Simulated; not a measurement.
# Geometry relaxation, with input and output: BN (part 3 of 3)

BN (2 atoms in the cell); DFT LDA, scalar-relativistic, plane waves, PAW, no spin polarisation; cutoff 420 eV, 12×12×12 k-mesh, Gaussian smearing of 0.02 eV. The structure derives from a Materials Project entry.

Geometry of the input (Å; fractional positions):
```
2.4873  -0.0024  -0.0083
-1.2385  2.1571  0.0086
-0.6344  -1.0712  3.2485
B  0.9909  0.9912  -0.0066
N  0.6573  0.3247  0.9934
```

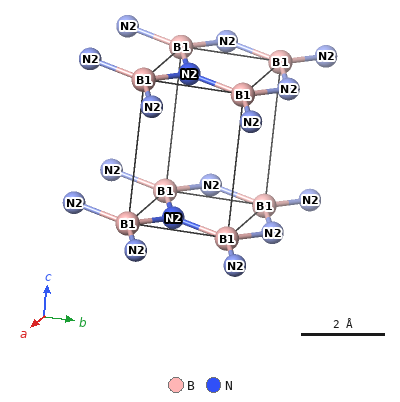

Fig. 1: The geometry at step 14 of the log (ball-and-stick view of the cell of the calculation, seen slightly off an axis; neighbours outside the cell are drawn fainter; atoms are numbered from 1 in the order of the input).

## Trajectory as extended XYZ (Å, eV, eV/Å), 26 frames, from step=1 to step=26
```
2
Lattice="2.4873 -0.0024 -0.0083 -1.2385 2.1571 0.0086 -0.6344 -1.0712 3.2485" Properties=species:S:1:pos:R:3:forces:R:3 step=1 energy=-526.34328 pressure_GPa=0.07
B     1.2413    2.1427   -0.0211   -0.0001   0.0002   0.0002
N     0.6025   -0.3652    3.2243    0.0001  -0.0002  -0.0002
2
Lattice="2.4873 -0.0024 -0.0092 -1.2385 2.1571 0.0094 -0.6356 -1.0706 3.2618" Properties=species:S:1:pos:R:3:forces:R:3 step=2 energy=-526.34298 pressure_GPa=0.00
B     1.2413    2.1427   -0.0212   -0.0006   0.0005   0.0001
N     0.6013   -0.3647    3.2372    0.0006  -0.0005  -0.0001
2
Lattice="2.4873 -0.0024 -0.0104 -1.2385 2.1570 0.0106 -0.6371 -1.0698 3.2668" Properties=species:S:1:pos:R:3:forces:R:3 step=3 energy=-526.34285 pressure_GPa=-0.01
B     1.2412    2.1426   -0.0213   -0.0005   0.0003   0.0002
N     0.5998   -0.3639    3.2418    0.0005  -0.0003  -0.0002
2
Lattice="2.4873 -0.0025 -0.0116 -1.2385 2.1570 0.0117 -0.6386 -1.0689 3.2678" Properties=species:S:1:pos:R:3:forces:R:3 step=4 energy=-526.34283 pressure_GPa=-0.00
B     1.2412    2.1425   -0.0214   -0.0002   0.0001   0.0002
N     0.5983   -0.3630    3.2423    0.0002  -0.0001  -0.0002
2
Lattice="2.4872 -0.0026 -0.0191 -1.2386 2.1569 0.0190 -0.6483 -1.0633 3.2704" Properties=species:S:1:pos:R:3:forces:R:3 step=5 energy=-526.34278 pressure_GPa=0.00
B     1.2411    2.1423   -0.0214    0.0011  -0.0007   0.0001
N     0.5887   -0.3576    3.2423   -0.0011   0.0007  -0.0001
2
Lattice="2.4872 -0.0026 -0.0259 -1.2386 2.1569 0.0258 -0.6572 -1.0582 3.2700" Properties=species:S:1:pos:R:3:forces:R:3 step=6 energy=-526.34280 pressure_GPa=0.01
B     1.2411    2.1423   -0.0214    0.0017  -0.0011   0.0001
N     0.5798   -0.3526    3.2395   -0.0017   0.0011  -0.0001
2
Lattice="2.4871 -0.0025 -0.0312 -1.2385 2.1569 0.0312 -0.6642 -1.0541 3.2674" Properties=species:S:1:pos:R:3:forces:R:3 step=7 energy=-526.34289 pressure_GPa=0.00
B     1.2412    2.1423   -0.0212    0.0014  -0.0009   0.0000
N     0.5728   -0.3485    3.2351   -0.0014   0.0009   0.0000
2
Lattice="2.4871 -0.0025 -0.0312 -1.2385 2.1569 0.0312 -0.6642 -1.0541 3.2674" Properties=species:S:1:pos:R:3:forces:R:3 step=8 energy=-526.34355 pressure_GPa=0.06
B     1.2412    2.1423   -0.0212    0.0014  -0.0009   0.0001
N     0.5728   -0.3485    3.2351   -0.0014   0.0009  -0.0001
2
Lattice="2.4865 -0.0019 -0.1026 -1.2377 2.1566 0.1027 -0.7575 -1.0002 3.2639" Properties=species:S:1:pos:R:3:forces:R:3 step=9 energy=-526.34419 pressure_GPa=-0.30
B     1.2420    2.1423   -0.0203   -0.0045   0.0025  -0.0006
N     0.4800   -0.2945    3.2072    0.0045  -0.0025   0.0007
2
Lattice="2.4858 -0.0017 -0.0868 -1.2372 2.1561 0.0868 -0.7367 -1.0120 3.2656" Properties=species:S:1:pos:R:3:forces:R:3 step=10 energy=-526.34415 pressure_GPa=0.04
B     1.2417    2.1420   -0.0206    0.0009  -0.0005   0.0001
N     0.5003   -0.3064    3.2143   -0.0009   0.0005  -0.0001
2
Lattice="2.4857 -0.0017 -0.0928 -1.2371 2.1560 0.0928 -0.7446 -1.0075 3.2660" Properties=species:S:1:pos:R:3:forces:R:3 step=11 energy=-526.34417 pressure_GPa=0.00
B     1.2417    2.1420   -0.0205    0.0000   0.0000  -0.0001
N     0.4925   -0.3019    3.2126    0.0000   0.0000   0.0001
2
Lattice="2.4857 -0.0017 -0.0928 -1.2371 2.1560 0.0928 -0.7446 -1.0075 3.2660" Properties=species:S:1:pos:R:3:forces:R:3 step=12 energy=-526.34473 pressure_GPa=0.05
B     1.2417    2.1420   -0.0205    0.0001  -0.0001   0.0000
N     0.4925   -0.3019    3.2126   -0.0001   0.0001   0.0000
2
Lattice="2.4825 -0.0001 -0.1922 -1.2341 2.1541 0.1922 -0.8741 -0.9321 3.2556" Properties=species:S:1:pos:R:3:forces:R:3 step=13 energy=-526.34641 pressure_GPa=-0.40
B     1.2423    2.1411   -0.0195   -0.0144   0.0084  -0.0001
N     0.3627   -0.2266    3.1684    0.0144  -0.0084   0.0000
2
Lattice="2.4819 0.0003 -0.1696 -1.2335 2.1537 0.1696 -0.8447 -0.9492 3.2652" Properties=species:S:1:pos:R:3:forces:R:3 step=14 energy=-526.34635 pressure_GPa=0.04
B     1.2421    2.1412   -0.0200   -0.0016   0.0008   0.0032
N     0.3917   -0.2434    3.1857    0.0016  -0.0008  -0.0032
2
Lattice="2.4827 -0.0003 -0.1629 -1.2344 2.1541 0.1629 -0.8359 -0.9542 3.2660" Properties=species:S:1:pos:R:3:forces:R:3 step=15 energy=-526.34628 pressure_GPa=-0.01
B     1.2418    2.1411   -0.0198    0.0045  -0.0025  -0.0040
N     0.4008   -0.2487    3.1885   -0.0046   0.0025   0.0040
2
Lattice="2.4828 -0.0003 -0.1606 -1.2344 2.1541 0.1606 -0.8329 -0.9560 3.2663" Properties=species:S:1:pos:R:3:forces:R:3 step=16 energy=-526.34625 pressure_GPa=-0.00
B     1.2419    2.1412   -0.0200    0.0034  -0.0019   0.0004
N     0.4038   -0.2504    3.1898   -0.0034   0.0019  -0.0004
2
Lattice="2.4828 -0.0003 -0.1606 -1.2344 2.1541 0.1606 -0.8329 -0.9560 3.2663" Properties=species:S:1:pos:R:3:forces:R:3 step=17 energy=-526.34673 pressure_GPa=0.02
B     1.2419    2.1412   -0.0200    0.0034  -0.0019   0.0005
N     0.4038   -0.2504    3.1898   -0.0034   0.0019  -0.0005
2
Lattice="2.4796 0.0012 -0.2123 -1.2316 2.1522 0.2123 -0.9002 -0.9166 3.2618" Properties=species:S:1:pos:R:3:forces:R:3 step=18 energy=-526.34799 pressure_GPa=0.01
B     1.2420    2.1405   -0.0195   -0.0009   0.0005   0.0005
N     0.3358   -0.2110    3.1678    0.0009  -0.0005  -0.0005
2
Lattice="2.4799 0.0012 -0.2046 -1.2317 2.1524 0.2046 -0.8902 -0.9226 3.2739" Properties=species:S:1:pos:R:3:forces:R:3 step=19 energy=-526.34763 pressure_GPa=-0.02
B     1.2421    2.1407   -0.0197   -0.0006   0.0003   0.0000
N     0.3459   -0.2169    3.1825    0.0006  -0.0003   0.0000
2
Lattice="2.4801 0.0010 -0.2021 -1.2319 2.1525 0.2021 -0.8869 -0.9244 3.2725" Properties=species:S:1:pos:R:3:forces:R:3 step=20 energy=-526.34765 pressure_GPa=0.01
B     1.2420    2.1406   -0.0197    0.0002  -0.0001   0.0002
N     0.3492   -0.2188    3.1819   -0.0002   0.0001  -0.0002
2
Lattice="2.4801 0.0010 -0.2021 -1.2319 2.1525 0.2021 -0.8869 -0.9244 3.2725" Properties=species:S:1:pos:R:3:forces:R:3 step=21 energy=-526.34773 pressure_GPa=0.00
B     1.2420    2.1406   -0.0197    0.0003  -0.0001   0.0002
N     0.3492   -0.2188    3.1819   -0.0003   0.0001  -0.0002
2
Lattice="2.4785 0.0019 -0.2241 -1.2304 2.1515 0.2242 -0.9157 -0.9077 3.2749" Properties=species:S:1:pos:R:3:forces:R:3 step=22 energy=-526.34812 pressure_GPa=-0.02
B     1.2422    2.1405   -0.0196   -0.0028   0.0015  -0.0003
N     0.3201   -0.2019    3.1768    0.0028  -0.0015   0.0003
2
Lattice="2.4786 0.0018 -0.2218 -1.2305 2.1515 0.2218 -0.9125 -0.9094 3.2772" Properties=species:S:1:pos:R:3:forces:R:3 step=23 energy=-526.34803 pressure_GPa=-0.00
B     1.2421    2.1404   -0.0197   -0.0014   0.0008   0.0001
N     0.3232   -0.2037    3.1800    0.0014  -0.0008  -0.0001
2
Lattice="2.4786 0.0018 -0.2218 -1.2305 2.1515 0.2218 -0.9125 -0.9094 3.2772" Properties=species:S:1:pos:R:3:forces:R:3 step=24 energy=-526.34798 pressure_GPa=-0.01
B     1.2421    2.1404   -0.0197   -0.0014   0.0008   0.0000
N     0.3232   -0.2037    3.1800    0.0014  -0.0008   0.0000
2
Lattice="2.4778 0.0022 -0.2307 -1.2298 2.1511 0.2307 -0.9241 -0.9027 3.2796" Properties=species:S:1:pos:R:3:forces:R:3 step=25 energy=-526.34807 pressure_GPa=-0.01
B     1.2421    2.1403   -0.0197   -0.0032   0.0018   0.0003
N     0.3115   -0.1969    3.1794    0.0032  -0.0018  -0.0003
2
Lattice="2.4778 0.0022 -0.2307 -1.2298 2.1511 0.2307 -0.9241 -0.9027 3.2796" Properties=species:S:1:pos:R:3:forces:R:3 step=26 energy=-526.34806 pressure_GPa=-0.01
B     1.2421    2.1403   -0.0197   -0.0031   0.0018   0.0003
N     0.3115   -0.1969    3.1794    0.0031  -0.0018  -0.0003
```

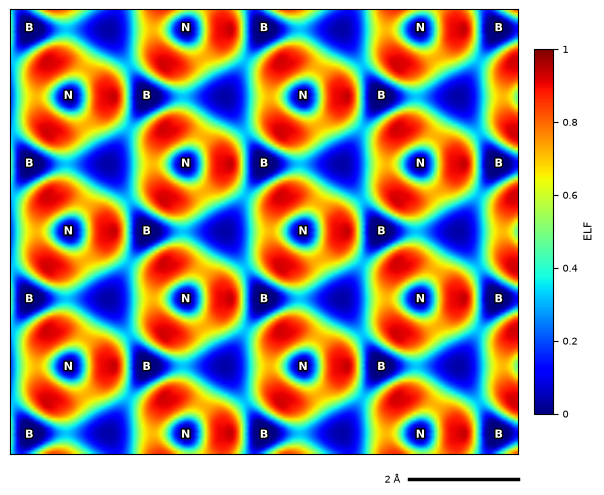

Fig. 2: Electron localisation function on the (001) plane of the conventional cell. B–N (1.44 Å): the ELF peaks at about 0.95 between the atoms, which marks a shared but strongly polarised pair. The fields are those of the smooth PAW valence density.

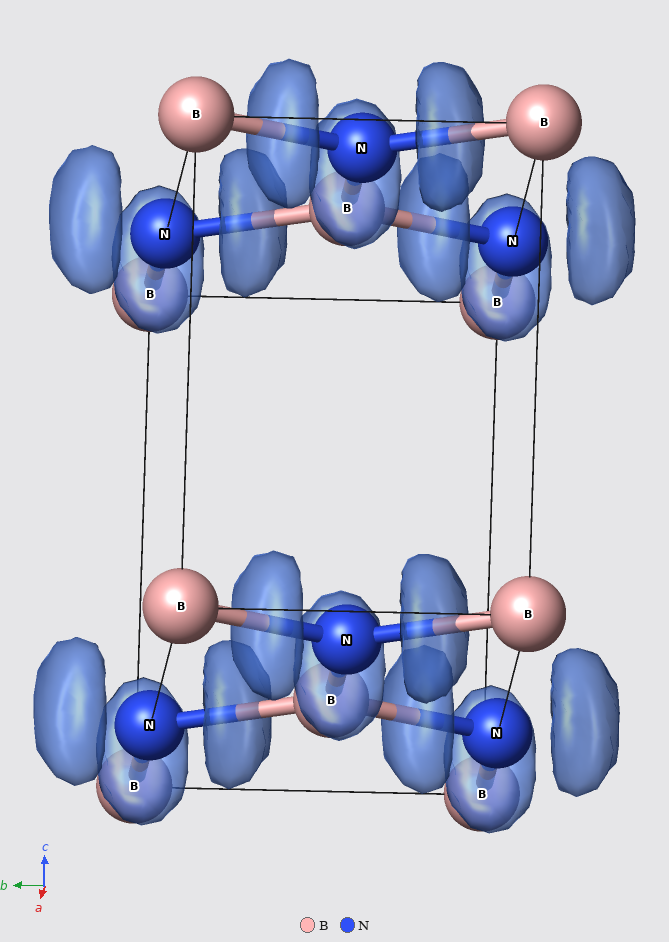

Fig. 3: Isosurface of the ELF at 0.85 (blue), seen at an oblique angle. Only the valence region is drawn (cores and ρ < 0.01 e/Å³ removed). Sticks mark near contacts. The outline is the cell set on symmetry axes. Values along some short contacts: B–N (1.44 Å): the ELF peaks at about 0.95 between the atoms, which marks a shared but strongly polarised pair.

## Key numbers

| quantity | value |
| --- | --- |
| outcome | converged |
| space group (tolerance 0.01 Å) | Cm (8) |
| electrons treated | 8 |
| free energy | −526.3481 eV |
| Fermi energy | 6.870 eV |
| gap on the k-point mesh | 4.00 eV |
| pressure | −0.01 GPa |
| final volume | 17.29 Å³ |
| largest force (length of the vector) at the end | 0.004 eV/Å |
| final cell | a = 2.489 Å, b = 2.489 Å, c = 3.525 Å, α = 90.32°, β = 110.34°, γ = 119.99° |
| hardware | 1 thread of AMD EPYC (Zen 5), 64 GiB of memory available, shared host |
| wall time | 1.9 min |
| peak memory | 0.57 GiB |
